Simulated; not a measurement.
# Two runs on W

System: W (Im-3m, 2 atoms in the cell).
Method of run A: DFT, PBEsol, plane waves, PAW, Ueff = 2 eV on W d, no spin polarisation.

The structure derives from a Materials Project entry. Text and figures count atoms from 1; the logs count them from 0 in places.

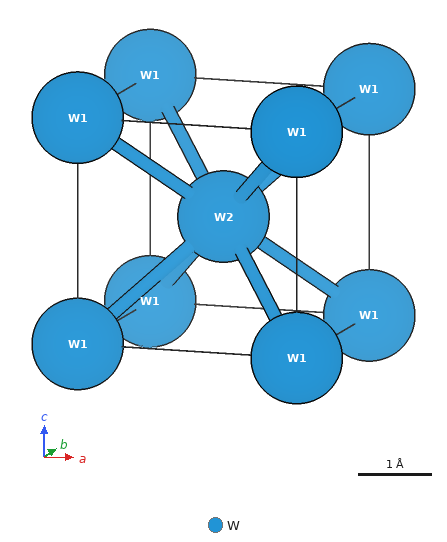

Fig. 1: The structure (ball-and-stick view of the cell of the calculation, seen slightly off an axis; atoms are numbered from 1 in the order of the input). Near neighbours in the crystal (not all of them lie inside the picture): W has 8 W at 2.76 Å.

**Input, run A**
```yaml
crystal:
  lattice:
    - [3.185871255, 0.0, 0.0]
    - [0.0, 3.185871255, 0.0]
    - [0.0, 0.0, 3.185871255]
  atoms:
    - { symbol: W, position: [0.0, 0.0, 0.0] }
    - { symbol: W, position: [0.5, 0.5, 0.5] }
basis:
  ecutwfc: 420
kpoints:
  mp_grid: { grid: [16, 16, 16] }
hamiltonian:
  xc: pbesol
  hubbard: { sites: [{ species: W, l: d, u_eff: 2.0 }], double_counting: fll }
scf:
  occupations: { method: gaussian, width: 0.1 }
output:
  forces: true
  eigenvalues: true
  stress: true
```

Command:
```bash
dft run input.yaml --threads 1 --pin off --max-ram 2560MiB --backend cpu --events-out ev --progress --plain --runs-dir out
```

Hardware: 1 thread of AMD EPYC (Zen 3), 32 GiB of memory available, shared host.

**Output, shortened to warnings, some set-up lines, iterations and results (run A)**
```
Basis set: ecut = 420 eV, 619 PW (Γ), exchange–correlation on 48×48×48 points (8 copies of the dense FFT grid, shifted against one another)
Symmetry: 96 space group operations
k-points: 165 of 4096
Initial density: superposition of atomic densities (chi_scale 0.1, normalization cell)
[...]
SCF iter   1: F=—  HF=-20508.365300 eV  |F-HF|=—  |Δ(HF+E_count)|=         —  Δρ=6.57e-2  dr2=1.18e0  ethr=3.10e-3  ⟨swp⟩=4.9  Hψ=12038  notcnv=0
SCF iter   2: F=—  HF=-20508.240029 eV  |F-HF|=—  |Δ(HF+E_count)|=   1.25e-1  Δρ=3.85e-2  dr2=3.66e-1  ethr=3.10e-3  ⟨swp⟩=2.2  Hψ=5056  notcnv=0
SCF iter   3: F=—  HF=-20508.215973 eV  |F-HF|=—  |Δ(HF+E_count)|=   2.41e-2  Δρ=2.71e-3  dr2=7.23e-4  ethr=1.31e-3  ⟨swp⟩=2.9  Hψ=5503  notcnv=0
SCF iter   4: F=—  HF=-20508.216613 eV  |F-HF|=—  |Δ(HF+E_count)|=   6.40e-4  Δρ=3.13e-4  dr2=3.26e-5  ethr=2.58e-6  ⟨swp⟩=2.2  Hψ=5821  notcnv=0
SCF iter   5: F=—  HF=-20508.216602 eV  |F-HF|=—  |Δ(HF+E_count)|=   1.14e-5  Δρ=4.14e-5  dr2=4.88e-7  ethr=1.16e-7  ⟨swp⟩=2.0  Hψ=4908  notcnv=0
SCF iter   6: F=-20508.216602 eV  HF=-20508.216602 eV  |F-HF|=1.28e-9  |Δ(HF+E_count)|=   1.67e-8  Δρ=3.55e-6  dr2=3.16e-9  ethr=3.57e-10  ⟨swp⟩=5.9  Hψ=13561  notcnv=0
SCF 1 converged in 6 iterations: F = -20508.216602 eV  dr2 = 3.16e-9
SCF converged after 6 iterations
Free energy (F): -20508.216602 eV
Harris-Foulkes:  -20508.216602 eV  (|F-HF|=1.28e-9)
Internal energy: -20508.209964 eV  (E = F + TS)
E sigma→0 (E₀):  -20508.213283 eV
Entropy (-TS):   -0.006638 eV (-3.319 meV/atom)
Fermi energy:    21.927449 eV
--- Per-component energies (eV) ---
  E_band       = -180.796786
  E_kinetic    = 898.575743
  E_local      = -1229.911551  (includes V_loc(G=0)·N_el)
  E_nonlocal   = 5.717231
  E_hartree    = 437.777258
  E_xc         = -529.825496
  E_vxc        = -476.458107  (∫ρ·V_xc dr)
  E_hubbard    = 4.862784  (on-site DFT+U / exact-exchange correction)
  E_vhub       = -0.269837  (the Hubbard potential's part of the band-sum identity)
  E_paw        = -16871.889973  (= ΣΔE_a)
  E_vpaw       = -254.006604  (= ΣTr[D̂ρ^β])
  E_aug_tail   = -0.000135  (compensation charges beyond the density's cutoff)
  E_ewald      = -3223.959410
  E_core_change = 0.443584  (= ΣΔE_core)
  E_smearing   = -0.006638  (= −TS)
  E_closure    = 0.000000  (closes the sum)
  Σ components = -20508.216602   (vs F -20508.216602, Δ=0.00e0)
--- Forces (eV/Å), atoms counted from 1 ---
  atom   1  W      0.00000000    -0.00000000    -0.00000000
  atom   2  W      0.00000000    -0.00000000    -0.00000000
  max |Σ_I F_I| component: 1.78e-29 eV/Å
--- Stress (GPa, compression-positive) ---
       -8.013506      -0.000000       0.000000
       -0.000000      -8.013506       0.000000
        0.000000       0.000000      -8.013506
  P = ⅓ Tr σ = -8.0135 GPa (-80.135 kbar)
Occupation matrices written to [file]
```

The input of run B differs as follows (lines with − go, lines with + come):
```diff
-  hubbard: { sites: [{ species: W, l: d, u_eff: 2.0 }], double_counting: fll }
```

Predict how the results change.

The total energies belong to different models, so their difference says nothing on which is more stable or more accurate. The pressure goes from −8.01 to −9.12 GPa. The number of SCF iterations is the same. On the same kind of shared host run B took about 0.45 times as long.

**Output, shortened to warnings, some set-up lines, iterations and results (run B)**
```
Basis set: ecut = 420 eV, 619 PW (Γ), exchange–correlation on 48×48×48 points (8 copies of the dense FFT grid, shifted against one another)
Symmetry: 96 space group operations
k-points: 165 of 4096
Initial density: superposition of atomic densities (neutral atoms: chi_scale 0, normalization atom), corrected by the library's trained network
[...]
SCF iter   1: F=—  HF=-20513.101769 eV  |F-HF|=—  |Δ(HF+E_count)|=         —  Δρ=1.92e-3  dr2=2.71e-4  ethr=1.77e-3  ⟨swp⟩=4.9  Hψ=12186  notcnv=0
SCF iter   2: F=—  HF=-20513.102722 eV  |F-HF|=—  |Δ(HF+E_count)|=   9.53e-4  Δρ=1.15e-3  dr2=1.04e-4  ethr=9.69e-7  ⟨swp⟩=2.4  Hψ=6608  notcnv=0
SCF iter   3: F=—  HF=-20513.102829 eV  |F-HF|=—  |Δ(HF+E_count)|=   1.06e-4  Δρ=2.60e-4  dr2=1.55e-5  ethr=3.71e-7  ⟨swp⟩=2.1  Hψ=4762  notcnv=0
SCF iter   4: F=—  HF=-20513.102824 eV  |F-HF|=—  |Δ(HF+E_count)|=   4.12e-6  Δρ=1.06e-4  dr2=1.51e-6  ethr=5.55e-8  ⟨swp⟩=2.9  Hψ=5259  notcnv=0
SCF iter   5: F=-20513.102824 eV  HF=-20513.102824 eV  |F-HF|=5.83e-9  |Δ(HF+E_count)|=   4.32e-7  Δρ=9.24e-6  dr2=5.08e-9  ethr=5.40e-9  ⟨swp⟩=2.0  Hψ=4956  notcnv=0
SCF iter   6: F=-20513.102824 eV  HF=-20513.102824 eV  |F-HF|=1.16e-9  |Δ(HF+E_count)|=   7.00e-9  Δρ=3.28e-6  dr2=1.53e-9  ethr=1.81e-11  ⟨swp⟩=1.6  Hψ=8834  notcnv=0
SCF 1 converged in 6 iterations: F = -20513.102824 eV  dr2 = 1.53e-9
SCF converged after 6 iterations
Free energy (F): -20513.102824 eV
Harris-Foulkes:  -20513.102824 eV  (|F-HF|=1.16e-9)
Internal energy: -20513.095640 eV  (E = F + TS)
E sigma→0 (E₀):  -20513.099232 eV
Entropy (-TS):   -0.007184 eV (-3.592 meV/atom)
Fermi energy:    21.980811 eV
--- Per-component energies (eV) ---
  E_band       = -180.767668
  E_kinetic    = 898.384536
  E_local      = -1229.636322  (includes V_loc(G=0)·N_el)
  E_nonlocal   = 5.760702
  E_hartree    = 437.552356
  E_xc         = -529.762510
  E_vxc        = -476.382250  (∫ρ·V_xc dr)
  E_paw        = -16871.878441  (= ΣΔE_a)
  E_vpaw       = -253.997580  (= ΣTr[D̂ρ^β])
  E_aug_tail   = -0.000134  (compensation charges beyond the density's cutoff)
  E_ewald      = -3223.959410
  E_core_change = 0.443584  (= ΣΔE_core)
  E_smearing   = -0.007184  (= −TS)
  E_closure    = 0.000000  (closes the sum)
  Σ components = -20513.102824   (vs F -20513.102824, Δ=0.00e0)
--- Forces (eV/Å), atoms counted from 1 ---
  atom   1  W     -0.00000000     0.00000000    -0.00000000
  atom   2  W     -0.00000000     0.00000000     0.00000000
  max |Σ_I F_I| component: 4.34e-30 eV/Å
--- Stress (GPa, compression-positive) ---
       -9.121621       0.000000       0.000000
        0.000000      -9.121621       0.000000
       -0.000000       0.000000      -9.121621
  P = ⅓ Tr σ = -9.1216 GPa (-91.216 kbar)
```

**The two runs side by side**

| quantity | run A | run B |
| --- | --- | --- |
| outcome | converged | converged |
| free energy per atom (eV) | −10254.1083 | −10256.5514 |
| energy per atom, smearing taken to zero (eV) | −10254.1066 | −10256.5496 |
| gap on the mesh (eV) | 0.00 | 0.00 |
| pressure (GPa) | −8.01 | −9.12 |
| largest force (eV/Å) | 0.000 | 0.000 |
| SCF iterations | 6 | 6 |
| irreducible k-points | 165 | 165 |
| plane waves at Γ | 619 | 619 |
| wall time (shared host) | 7.7 s | 3.5 s |

For both runs: Spin–orbit coupling is left out, which matters for W. For run A: The cell is under a tension of 8.0 GPa at this level, so it is not at its volume of zero pressure. For run B: The cell is under a tension of 9.1 GPa at this level, so it is not at its volume of zero pressure.
